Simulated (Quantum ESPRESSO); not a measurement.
# Electronic-structure run of SnSe (part 2 of 2)

SnSe (P4/nmm, 4 atoms in the cell); Kohn-Sham DFT of a periodic cell, LDA, GBRV 1.5 LDA, no spin polarisation (Quantum ESPRESSO 7.5); cutoff 925.19 eV, 6×6×3 k-mesh, fermi-dirac of 0.05 eV. The structure derives from a Materials Project entry.

Geometry of the input (Å; fractional positions):
```
4.2853  0.0000  0.0000
0.0000  4.2853  0.0000
0.0000  0.0000  10.9907
Sn 0.0000  0.5000  0.6278
Sn 0.5000  0.0000  0.3722
Se 0.0000  0.5000  0.3840
Se 0.5000  0.0000  0.6160
```

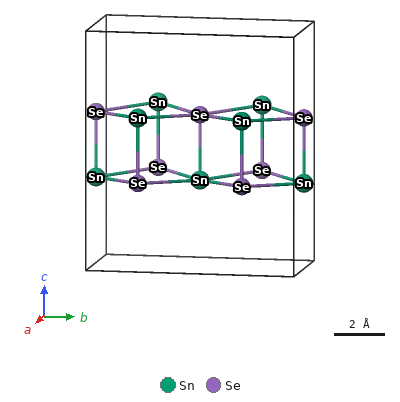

The structure (ball-and-stick view of the 1 × 2 repeat of the cell, with the vacuum cut short, seen slightly off an axis). An atom can appear more than once, as a periodic image.

## Output, continued
```
     iteration #  3     ecut=    68.00 Ry     beta= 0.50
     Davidson diagonalization with overlap
     ethr =  2.52E-04,  avg # of iterations =  3.4

     total energy              =    -404.26725764 Ry
     estimated scf accuracy    <       0.00701810 Ry

     iteration #  4     ecut=    68.00 Ry     beta= 0.50
     Davidson diagonalization with overlap
     ethr =  1.75E-05,  avg # of iterations =  5.8

     total energy              =    -404.26789633 Ry
     estimated scf accuracy    <       0.00095695 Ry

     iteration #  5     ecut=    68.00 Ry     beta= 0.50
     Davidson diagonalization with overlap
     ethr =  2.39E-06,  avg # of iterations =  4.5

     total energy              =    -404.26805138 Ry
     estimated scf accuracy    <       0.00009164 Ry

     iteration #  6     ecut=    68.00 Ry     beta= 0.50
     Davidson diagonalization with overlap
     c_bands:  1 eigenvalues not converged
     ethr =  2.29E-07,  avg # of iterations =  5.5

     total energy              =    -404.26808613 Ry
     estimated scf accuracy    <       0.00000916 Ry

     iteration #  7     ecut=    68.00 Ry     beta= 0.50
     Davidson diagonalization with overlap
     ethr =  2.29E-08,  avg # of iterations =  6.0

     total energy              =    -404.26809308 Ry
     estimated scf accuracy    <       0.00000268 Ry

     iteration #  8     ecut=    68.00 Ry     beta= 0.50
     Davidson diagonalization with overlap
     ethr =  6.71E-09,  avg # of iterations =  2.6

     total energy              =    -404.26809379 Ry
     estimated scf accuracy    <       0.00000008 Ry

     iteration #  9     ecut=    68.00 Ry     beta= 0.50
     Davidson diagonalization with overlap
     ethr =  1.98E-10,  avg # of iterations =  8.1

     total energy              =    -404.26809399 Ry
     estimated scf accuracy    <       0.00000001 Ry

     iteration # 10     ecut=    68.00 Ry     beta= 0.50
     Davidson diagonalization with overlap
     ethr =  2.86E-11,  avg # of iterations =  6.0

     End of self-consistent calculation

          k = 0.0000 0.0000 0.0000 ( 12923 PWs)   bands (ev):

   -19.3021 -19.2987 -19.2968 -19.2965 -19.2897 -19.2700 -19.2622 -19.2622
   -19.2478 -19.2478 -11.6468 -10.4625  -4.6470  -3.3592  -1.7340  -1.3066
    -1.3066   0.0253   0.0253   1.4229   3.2676   5.4644   5.4707   6.0262
     6.0262   7.0308   7.3271   7.3271

          k = 0.0000 0.0000 0.1284 ( 12890 PWs)   bands (ev):

   -19.3021 -19.2986 -19.2968 -19.2965 -19.2897 -19.2699 -19.2622 -19.2622
   -19.2478 -19.2478 -11.6468 -10.4625  -4.6473  -3.3592  -1.7302  -1.3066
    -1.3066   0.0253   0.0253   1.4225   3.1609   5.4711   5.9997   6.0256
     6.0256   6.9145   7.3276   7.3276

          k = 0.0000 0.1646 0.0000 ( 12923 PWs)   bands (ev):

   -19.2999 -19.2984 -19.2947 -19.2946 -19.2925 -19.2702 -19.2620 -19.2607
   -19.2496 -19.2484 -11.5210 -10.4547  -5.0064  -3.8745  -1.6395  -1.0956
    -0.9626   0.1769   0.5877   1.2728   3.3983   4.7145   5.0976   5.6932
     5.7504   6.3822   6.9246   6.9926

          k = 0.0000 0.1646 0.1284 ( 12906 PWs)   bands (ev):

   -19.2999 -19.2984 -19.2947 -19.2946 -19.2925 -19.2702 -19.2619 -19.2606
   -19.2496 -19.2484 -11.5210 -10.4547  -5.0066  -3.8746  -1.6363  -1.0956
    -0.9629   0.1768   0.5885   1.2733   3.2995   4.7178   5.0974   5.7503
     6.1812   6.3823   6.8918   6.9831

          k = 0.0000 0.3293 0.0000 ( 12925 PWs)   bands (ev):

   -19.3012 -19.2980 -19.2958 -19.2919 -19.2848 -19.2716 -19.2607 -19.2573
   -19.2535 -19.2504 -11.1851 -10.5145  -5.5058  -4.8177  -1.2057  -0.5104
    -0.3597   0.4510   0.9203   1.6094   3.0747   3.8431   3.9011   4.5765
     4.8247   5.7536   6.6678   8.1729

          k = 0.0000 0.3293 0.1284 ( 12910 PWs)   bands (ev):

   -19.3012 -19.2979 -19.2958 -19.2919 -19.2848 -19.2716 -19.2607 -19.2572
   -19.2535 -19.2504 -11.1851 -10.5145  -5.5059  -4.8177  -1.2031  -0.5103
    -0.3597   0.4510   0.9207   1.6112   3.0728   3.8211   3.8430   4.5775
     4.8247   5.8037   7.0609   8.1033

          k = 0.0000-0.4939 0.0000 ( 12930 PWs)   bands (ev):

   -19.3016 -19.3016 -19.2924 -19.2924 -19.2761 -19.2761 -19.2576 -19.2576
   -19.2535 -19.2535 -10.7797 -10.7797  -5.4744  -5.4744  -0.5616  -0.5616
     0.2158   0.2158   1.4235   1.4235   3.1517   3.1517   3.7201   3.7201
     4.7845   4.7845   7.4636   7.4636

          k = 0.0000-0.4939 0.1284 ( 12914 PWs)   bands (ev):

   -19.3016 -19.3016 -19.2923 -19.2923 -19.2761 -19.2761 -19.2576 -19.2576
   -19.2535 -19.2535 -10.7797 -10.7797  -5.4744  -5.4744  -0.5600  -0.5600
     0.2158   0.2158   1.4231   1.4231   3.1528   3.1528   3.7200   3.7200
     4.7304   4.7304   7.8179   7.8179

          k = 0.1646 0.1646 0.0000 ( 12903 PWs)   bands (ev):

   -19.3006 -19.2985 -19.2967 -19.2924 -19.2886 -19.2703 -19.2634 -19.2581
   -19.2523 -19.2479 -11.4000 -10.4424  -5.1198  -4.1236  -1.8678  -1.4961
    -0.4294   0.0288   1.2771   1.2859   3.5598   3.5649   4.5773   5.7661
     5.8803   6.3518   6.7569   7.9357

          k = 0.1646 0.1646 0.1284 ( 12918 PWs)   bands (ev):

   -19.3006 -19.2985 -19.2967 -19.2924 -19.2886 -19.2703 -19.2635 -19.2581
   -19.2523 -19.2479 -11.4000 -10.4424  -5.1200  -4.1236  -1.8678  -1.4931
    -0.4295   0.0284   1.2782   1.2863   3.4721   3.5598   4.5773   5.8780
     6.0981   6.3529   6.8980   7.9635

          k = 0.1646 0.3293 0.0000 ( 12912 PWs)   bands (ev):

   -19.3048 -19.3038 -19.2917 -19.2890 -19.2810 -19.2710 -19.2635 -19.2567
   -19.2546 -19.2489 -11.0819 -10.4830  -5.3584  -4.7565  -1.8618  -1.1080
    -0.4711   0.1956   0.6886   1.4790   3.1697   3.8920   4.1981   5.0375
     5.9383   6.4811   6.8500   7.5779

          k = 0.1646 0.3293 0.1284 ( 12912 PWs)   bands (ev):

   -19.3048 -19.3038 -19.2917 -19.2890 -19.2810 -19.2710 -19.2635 -19.2567
   -19.2546 -19.2489 -11.0819 -10.4830  -5.3585  -4.7565  -1.8618  -1.1058
    -0.4712   0.1962   0.6893   1.4789   3.1594   3.8935   4.1325   5.0411
     5.9681   6.4823   7.2352   7.6712

          k = 0.1646-0.4939 0.0000 ( 12918 PWs)   bands (ev):

   -19.3066 -19.3066 -19.2887 -19.2887 -19.2742 -19.2742 -19.2608 -19.2608
   -19.2513 -19.2513 -10.7108 -10.7108  -5.2920  -5.2920  -1.1714  -1.1714
    -0.3514  -0.3514   0.8192   0.8192   3.6089   3.6089   4.9133   4.9133
     5.5764   5.5764   7.4872   7.4872

          k = 0.1646-0.4939 0.1284 ( 12886 PWs)   bands (ev):

   -19.3066 -19.3066 -19.2887 -19.2887 -19.2742 -19.2742 -19.2608 -19.2608
   -19.2513 -19.2513 -10.7108 -10.7108  -5.2920  -5.2920  -1.1712  -1.1712
    -0.3503  -0.3503   0.8199   0.8199   3.6004   3.6004   4.8882   4.8882
     5.5652   5.5652   7.7130   7.7130

          k = 0.3293 0.3293 0.0000 ( 12879 PWs)   bands (ev):

   -19.3117 -19.3117 -19.2856 -19.2840 -19.2745 -19.2702 -19.2662 -19.2614
   -19.2515 -19.2482 -10.8251 -10.4551  -5.0274  -4.6990  -2.7170  -1.3749
    -1.1777  -0.3615  -0.0855   0.6599   3.9127   5.0772   5.4327   5.7610
     6.2841   6.7774   7.2677   7.5497

          k = 0.3293 0.3293 0.1284 ( 12871 PWs)   bands (ev):

   -19.3117 -19.3117 -19.2855 -19.2840 -19.2745 -19.2702 -19.2662 -19.2614
   -19.2515 -19.2482 -10.8251 -10.4551  -5.0275  -4.6990  -2.7169  -1.3745
    -1.1778  -0.3596  -0.0853   0.6607   3.8821   5.0431   5.4488   5.7603
     6.2742   6.8203   7.5509   7.5804

          k = 0.3293-0.4939 0.0000 ( 12862 PWs)   bands (ev):

   -19.3151 -19.3151 -19.2824 -19.2824 -19.2706 -19.2706 -19.2651 -19.2651
   -19.2492 -19.2492 -10.5647 -10.5647  -4.7972  -4.7972  -2.4423  -2.4423
    -0.9099  -0.9099   0.0023   0.0023   4.8829   4.8829   5.9985   5.9985
     6.7943   6.7943   7.3247   7.3247

          k = 0.3293-0.4939 0.1284 ( 12874 PWs)   bands (ev):

   -19.3151 -19.3151 -19.2824 -19.2824 -19.2706 -19.2706 -19.2651 -19.2651
   -19.2492 -19.2492 -10.5647 -10.5647  -4.7972  -4.7972  -2.4422  -2.4422
    -0.9100  -0.9100   0.0037   0.0037   4.8522   4.8522   6.0002   6.0002
     6.8513   6.8513   7.3250   7.3250

          k =-0.4939-0.4939 0.0000 ( 12912 PWs)   bands (ev):

   -19.3191 -19.3191 -19.2797 -19.2797 -19.2680 -19.2680 -19.2678 -19.2678
   -19.2485 -19.2485 -10.4869 -10.4869  -4.3777  -4.3777  -3.0630  -3.0630
    -1.4965  -1.4965   0.0246   0.0246   5.3250   5.3250   6.3721   6.3721
     6.5885   6.5885   8.0742   8.0742

          k =-0.4939-0.4939 0.1284 ( 12844 PWs)   bands (ev):

   -19.3191 -19.3191 -19.2797 -19.2797 -19.2680 -19.2680 -19.2677 -19.2677
   -19.2484 -19.2484 -10.4869 -10.4869  -4.3778  -4.3778  -3.0629  -3.0629
    -1.4967  -1.4967   0.0257   0.0257   5.3003   5.3003   6.4137   6.4137
     6.5689   6.5689   8.0814   8.0814

     the Fermi energy is     2.3346 ev

!    total energy              =    -404.26809399 Ry
     estimated scf accuracy    <          3.0E-10 Ry
     smearing contrib. (-TS)   =      -0.00000002 Ry
     internal energy E=F+TS    =    -404.26809398 Ry

     The total energy is F=E-TS. E is the sum of the following terms:
     one-electron contribution =    -440.35223357 Ry
     hartree contribution      =     236.26581034 Ry
     xc contribution           =    -143.22358590 Ry
     ewald contribution        =     -56.95808485 Ry

     convergence has been achieved in  10 iterations

     Forces acting on atoms (cartesian axes, Ry/au):

     atom    1 type  1   force =     0.00000000    0.00000000   -0.00921044
     atom    2 type  1   force =     0.00000000    0.00000000    0.00921044
     atom    3 type  2   force =     0.00000000    0.00000000    0.00118444
     atom    4 type  2   force =     0.00000000    0.00000000   -0.00118444

     Total force =     0.013133     Total SCF correction =     0.000044

     Computing stress (Cartesian axis) and pressure

          total   stress  (Ry/bohr**3)                   (kbar)     P=      -14.68
  -0.00012702   0.00000000   0.00000000          -18.69        0.00        0.00
   0.00000000  -0.00012702   0.00000000            0.00      -18.69        0.00
   0.00000000   0.00000000  -0.00004525            0.00        0.00       -6.66

=------------------------------------------------------------------------------=
   JOB DONE.
=------------------------------------------------------------------------------=
```

## Results in brief

| quantity | value |
| --- | --- |
| outcome | converged |
| space group (tolerance 0.01 Å) | P4/nmm (129) |
| electrons treated | 40 |
| free energy | −5500.3476 eV |
| Fermi energy | 2.335 eV |
| gap on the k-point mesh | 1.46 eV |
| gap on the band path | 0.91 eV |
| pressure | −1.47 GPa |
| largest force (length of the vector) | 0.237 eV/Å |
| hardware | 2 threads of Intel Xeon (Granite Rapids), 176 GiB of memory available, shared host |
| wall time | 6.9 min (CPU time 14 min) |
| peak memory | 1.4 GiB |

Notes on the run: eigenvalues not converged; negative rho.
